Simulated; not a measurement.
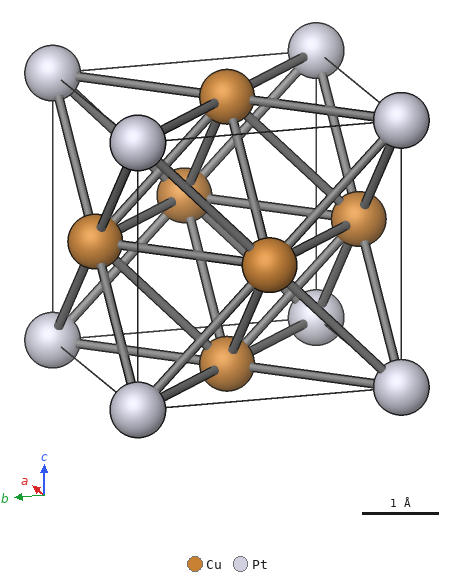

Normal modes of solid Cu$_{3}$Pt, space group Pm-3m (No. 221), at the zone centre. A ball-and-stick model of the cell of the calculation, seen from a free direction.

The calculation used an electronic-structure code, DFT PBEsol, scalar-relativistic, plane waves, PAW.

The input:
```yaml
crystal:
  lattice:
    - [3.6673249055, 0.0, 0.0]
    - [0.0, 3.6673249055, 0.0]
    - [0.0, 0.0, 3.6673249055]
  atoms:
    - { symbol: Cu, position: [0.0, 0.5, 0.5] }
    - { symbol: Cu, position: [0.5, 0.0, 0.5] }
    - { symbol: Cu, position: [0.5, 0.5, 0.0] }
    - { symbol: Pt, position: [0.0, 0.0, 0.0] }
basis:
  ecutwfc: 420
kpoints:
  mp_grid: { grid: [12, 12, 12] }
hamiltonian:
  xc: pbesol
scf:
  occupations: { method: fermi_dirac, width: 0.15 }
output:
  eigenvalues: true
phonons:
  method: dfpt
  eigenvectors: true
```

Command:
```bash
dft run input.yaml --threads 1 --pin off --max-ram 3072MiB --backend cpu --events-out ev --progress --plain --runs-dir out
```

The frequencies depend somewhat on the k-mesh and the smearing.

List the optical modes.

Answer. The calculation's cell holds 4 atoms, so there are 9 optical modes, in 3 levels. The optical modes span 2T₁u + T₂u. No level is unstable.

```tsv
level	symmetry	frequency (cm⁻¹)	activity
1	T₁u	143	infrared-active
2	T₂u	187	silent
3	T₁u	240	infrared-active
```

The crystal is a metal, so free carriers screen the infrared response.

The modes drawn as arrows (one member of each degenerate set):

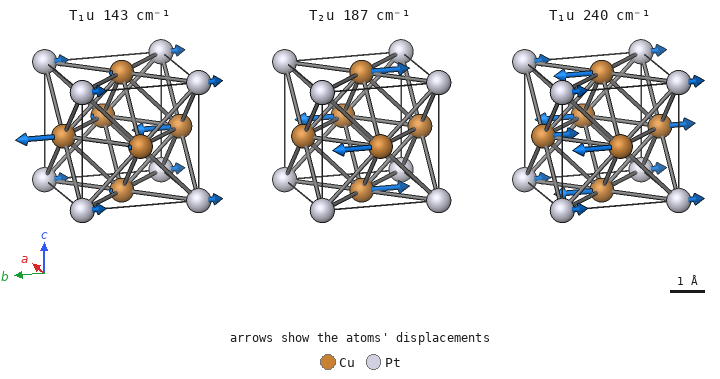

A run of the PBEsol phonon calculation behind this needed 7.9 min (wall time) on one thread of Arm Neoverse V2, with a peak memory of 2 GiB. The host was shared, and the program was a development build.
